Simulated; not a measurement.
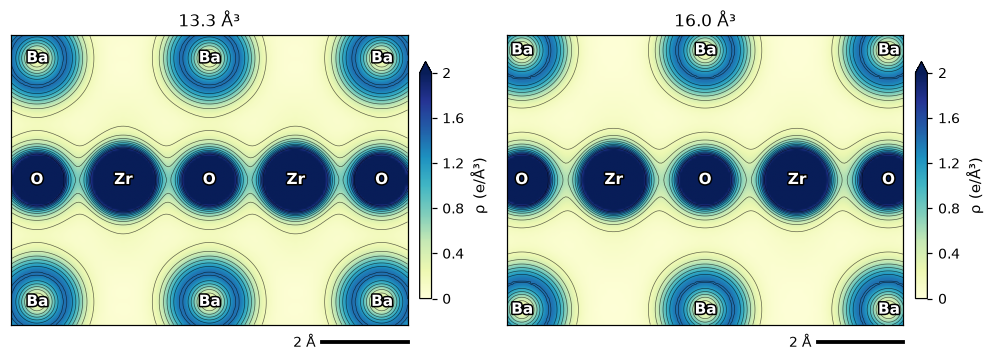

BaZrO$_{3}$. The valence electron density of cells scaled evenly to different volumes (given per atom above each panel), on the (011̄) plane of each (indices in the axes of the cell below), at one length scale and on one colour scale.

These are results of DFT PBE, scalar-relativistic, plane waves, PAW, not measurements.

Core electrons are frozen (PAW), and the valence fields are smoothed inside the atomic spheres.

The largest cell:

```yaml
crystal:
  lattice:
    - [4.31007, 0.00000, 0.00000]
    - [0.00000, 4.31007, 0.00000]
    - [0.00000, 0.00000, 4.31007]
  atoms:
    - { symbol: Ba, position: [0.00000, 0.00000, 0.00000] }
    - { symbol: Zr, position: [0.50000, 0.50000, 0.50000] }
    - { symbol: O, position: [0.00000, 0.50000, 0.50000] }
    - { symbol: O, position: [0.50000, 0.00000, 0.50000] }
    - { symbol: O, position: [0.50000, 0.50000, 0.00000] }
```

| volume (Å³/atom) | Zr–O contact in the plane (Å) | ρ at its midpoint (e/Å³) | pressure (GPa) | gap on the mesh (eV) | 
| --- | --- | --- | --- | --- |
| 13.29 | 2.025 | 0.803 | 25.4 | 3.46 | 
| 13.75 | 2.048 | ? | ? | ? | 
| 16.01 | 2.155 | 0.589 | −7.7 | 3.04 | 

Q: Estimate the missing row, and compare with the calculation.

A: Over the known rows ln ρ falls by 2.38 per Å of Zr–O distance (the line through the two), which gives 0.760 e/Å³ at 2.048 Å; the calculation gives 0.760 e/Å³. For the pressure, a straight line in volume between the neighbouring rows gives 19.8 GPa; the calculation gives 17.4, lower because pressure rises ever faster on compression. For the gap on the mesh, a straight line in volume between the neighbouring rows gives 3.39 eV; the calculation gives 3.39.

Time and hardware: 3 timed runs behind this (PBE single point; inputs of 5 atoms) needed 3.1 to 3.4 s of wall time each, on one thread (processor not recorded). Launch command: `dft run input.yaml --threads 1 --pin off --max-ram 2560MiB --backend cpu --events-out ev --progress --plain --runs-dir out`. The program was a development build.
